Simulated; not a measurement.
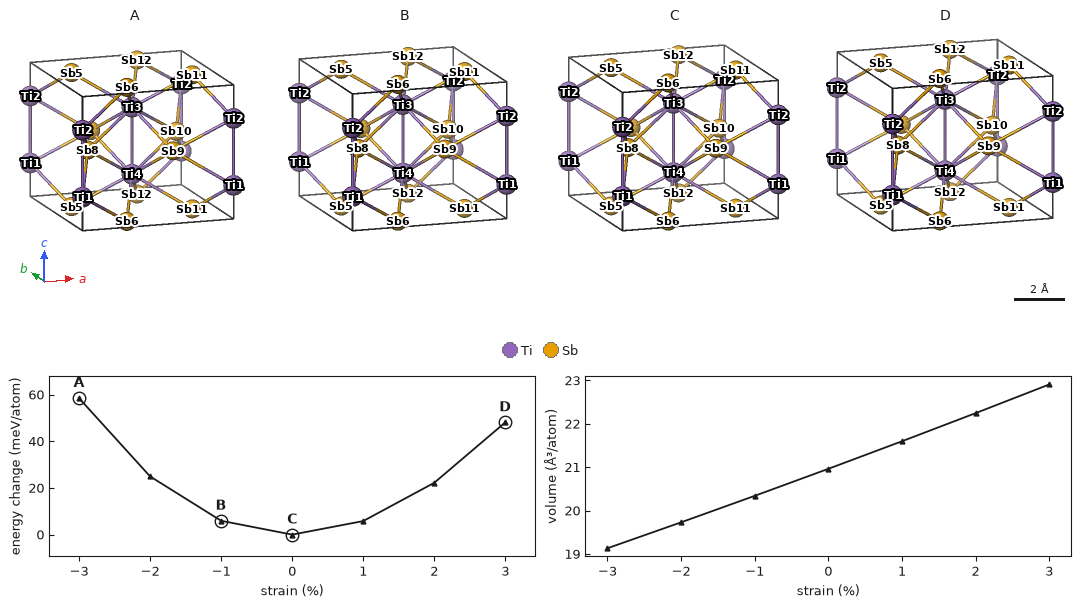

Members of a series of calculations on crystalline TiSb$_{2}$ (set up in I4/mcm), marked on the first curve. Style: ball-and-stick. Shown: the cell of the calculation, slightly off an axis.

Method: DFT PBEsol, scalar-relativistic, plane waves, PAW. Set-up: plane-wave cutoff 420 eV; k-point mesh 6 × 6 × 6; occupations gaussian; smearing width 0.1 eV; no spin polarisation.

**Which kind of strain is it, and how does the structure respond?**

Equal strain along all axes, cell held, atoms relaxed. A (strain −3.0 %): energy change 58.5 meV/atom, volume 19.13 Å³ per atom. B (strain −1.0 %): energy change 5.9 meV/atom, volume 20.34 Å³ per atom. C (strain 0.0 %): energy change 0.0 meV/atom, volume 20.96 Å³ per atom. D (strain 3.0 %): energy change 48.1 meV/atom, volume 22.91 Å³ per atom. The rest compares A with D. The volume changes by +19.7 %, with a = b 6.436 → 6.834 Å (+6.2 %), c 5.543 → 5.885 Å (+6.2 %). Among the bonded contacts that change: Sb–Ti 2.805 → 2.982 Å, Ti–Ti 2.771 → 2.943 Å, Sb–Sb 2.793 → 2.946 Å.

Wall-clock times with 12 atoms in the input, where recorded: PBEsol single point, 66 s on one thread of Intel Xeon Platinum 8259CL (Skylake/Cascade Lake); PBEsol relaxation (6 runs), 2 to 5.2 min each on one thread of Arm Neoverse V1. Each time covers all that its run computed. The hosts were shared, and the program was a development build.
